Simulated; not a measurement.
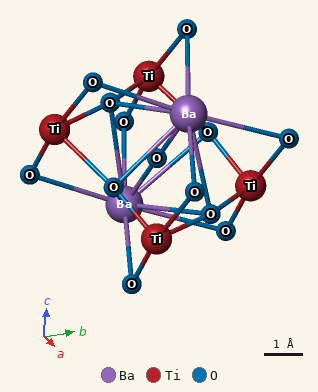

This is the input geometry for a relaxation of a defect cell of composition Ba$_{6}$Ti$_{6}$O$_{19}$. Style: ball-and-stick. Shown: the atoms within 4.2 Å of the atom that moves most (axes of the cell of the calculation (origin shifted)), slightly off an axis.

Atoms near the defect were shaken at random by about 0.05 Å in each direction, so part of the fall in energy undoes that.

Level of theory: DFT PBE, scalar-relativistic, plane waves, PAW.

Input file:
```yaml
crystal:
  lattice:
    - [3.9725052574, 0.0, -5.830770831]
    - [-3.9725052574, 0.0, -5.830770831]
    - [0.0, 8.6713335263, -2.9153854155]
  atoms:
    - { symbol: Ba, position: [0.329195786, 0.329195786, 0.6666666667] }
    - { symbol: Ba, position: [0.1625291194, 0.1625291194, 0.3333333333] }
    - { symbol: Ba, position: [1.0111297979, 0.9986373014, -0.004071683] }
    - { symbol: Ba, position: [0.8239453885, 0.8333203222, 0.664024337] }
    - { symbol: Ba, position: [0.6625291194, 0.6625291194, 0.3333333333] }
    - { symbol: Ba, position: [0.4958624527, 0.4958624527, 1.0] }
    - { symbol: Ti, position: [0.8211042991, 0.3211042991, 0.6666666667] }
    - { symbol: Ti, position: [0.6544376325, 0.1544376325, 0.3333333333] }
    - { symbol: Ti, position: [0.4877709658, 0.9877709658, 0.0] }
    - { symbol: Ti, position: [0.3211042991, 0.8211042991, 0.6666666667] }
    - { symbol: Ti, position: [0.1544376325, 0.6544376325, 0.3333333333] }
    - { symbol: Ti, position: [0.9877709658, 0.4877709658, 0.0] }
    - { symbol: O, position: [0.6714544676, 0.18298586, 0.8300977487] }
    - { symbol: O, position: [0.5106203157, 0.0106203157, 0.4944082266] }
    - { symbol: O, position: [0.343953649, 0.843953649, 0.1610748933] }
    - { symbol: O, position: [0.1863844844, 0.6772295085, 0.8273641696] }
    - { symbol: O, position: [0.0106203157, 0.5106203157, 0.4944082266] }
    - { symbol: O, position: [0.843953649, 0.343953649, 0.1610748933] }
    - { symbol: O, position: [0.757824429, 0.257824429, 0.5055917734] }
    - { symbol: O, position: [0.5911577623, 0.0911577623, 0.17225844] }
    - { symbol: O, position: [0.4244910956, 0.9244910956, 0.8389251067] }
    - { symbol: O, position: [0.257824429, 0.757824429, 0.5055917734] }
    - { symbol: O, position: [0.0911577623, 0.5911577623, 0.17225844] }
    - { symbol: O, position: [0.9244910956, 0.4244910956, 0.8389251067] }
    - { symbol: O, position: [0.5913051702, 0.5913051702, 0.6666666667] }
    - { symbol: O, position: [0.4246385035, 0.4246385035, 0.3333333333] }
    - { symbol: O, position: [0.2579718369, 0.2579718369, 1.0] }
    - { symbol: O, position: [0.0919822855, 0.0930442373, 0.6630005747] }
    - { symbol: O, position: [0.9246385035, 0.9246385035, 0.3333333333] }
    - { symbol: O, position: [0.7635688978, 0.7631565719, 1.003971485] }
    - { symbol: O, position: [0.9203317811, 0.9168179728, 0.8337898208] }
  host:
    lattice:
      - [3.9725052574, 0.0, 0.0]
      - [0.0, 2.8904445088, 2.9153854155]
      - [0.0, -2.8904445088, 2.9153854155]
    atoms:
      - { symbol: Ba, position: [0.0, 0.0082750946, 0.0082750946] }
      - { symbol: Ti, position: [0.5, 0.5244580684, 0.5244580684] }
      - { symbol: O, position: [0.5, 0.9731675953, 0.4899429154] }
      - { symbol: O, position: [0.5, 0.4899429154, 0.9731675953] }
      - { symbol: O, position: [0.0, 0.4840563263, 0.4840563263] }
basis:
  ecutwfc: 420
  xc_grid: 2
kpoints:
  mp_grid: { grid: [2, 2, 2], shift: [0.5, 0.5, 0.5] }
hamiltonian:
  xc: pbe
scf:
  occupations: { method: gaussian, width: 0.02 }
output:
  forces: true
  stress: false
  eigenvalues: true
  charged_corrections: { defect_position: [0.91666667, 0.91666667, 0.83333333] }
relax:
  adjacent_minimum: "off"
  f_tol: 0.03
  max_steps: 40
```

Run as
```bash
dft run input.yaml --threads 8 --pin off --max-ram 16384MiB --backend cpu --events-out ev --progress --plain --runs-dir out
```

**Where does the relaxation end?**

After 12 accepted moves (14 points after the start) the energy has fallen by 5.138 eV per cell of the calculation. Largest force component: 4.5 eV/Å at the start, 0.027 eV/Å at the end. The line search rejected the trial steps at points 10, 12 of the run, counted from 0. O31 moves most: 1.22 Å along [−1 −3 2]. By element the largest moves are O 1.22 Å, Ba 0.17 Å, Ti 0.16 Å. The cell stays as it was. Among the contacts that change: Ti12–O31 2.933 → 1.922 Å, O30–O31 1.976 → 1.447 Å, Ba3–O30 2.794 → 3.293 Å, Ba4–O30 2.957 → 3.440 Å. New near contacts form, among them: Ti12–O31 (2.93 → 1.92 Å). Bond angles that change, for instance: Ba3–O31–Ba4 179.6° → 117.3°.

Step by step:

```csv
step,"E − E(0), meV/atom","largest force component, eV/Å",note
0,0.00,4.5315,
1,-46.55,0.8056,
2,-60.46,0.8469,
3,-75.91,2.6124,
4,-106.67,3.5590,
5,-135.12,2.9991,
6,-150.87,1.8130,
7,-160.75,0.7514,
8,-163.29,0.4794,
9,-164.12,0.3679,
10,-160.12,1.0421,rejected
11,-165.37,0.3418,
12,-164.26,0.5617,rejected
13,-165.69,0.0769,
14,-165.74,0.0268,
```

The end point in the same view:

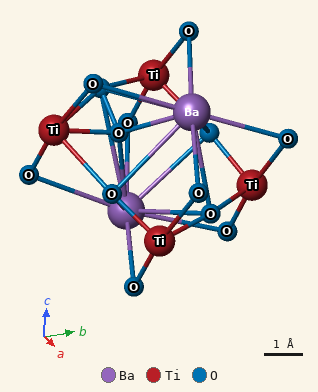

Limits of the set-up: the periodic images lie only 7.1 Å apart, so the values are limited by the cell's size.

Run time: the PBE relaxation behind this (31 atoms in its input) needed 84 s on 8 threads of Arm Neoverse V2, with a peak memory of 1.5 GiB. The machine was shared, and the program was a development build.
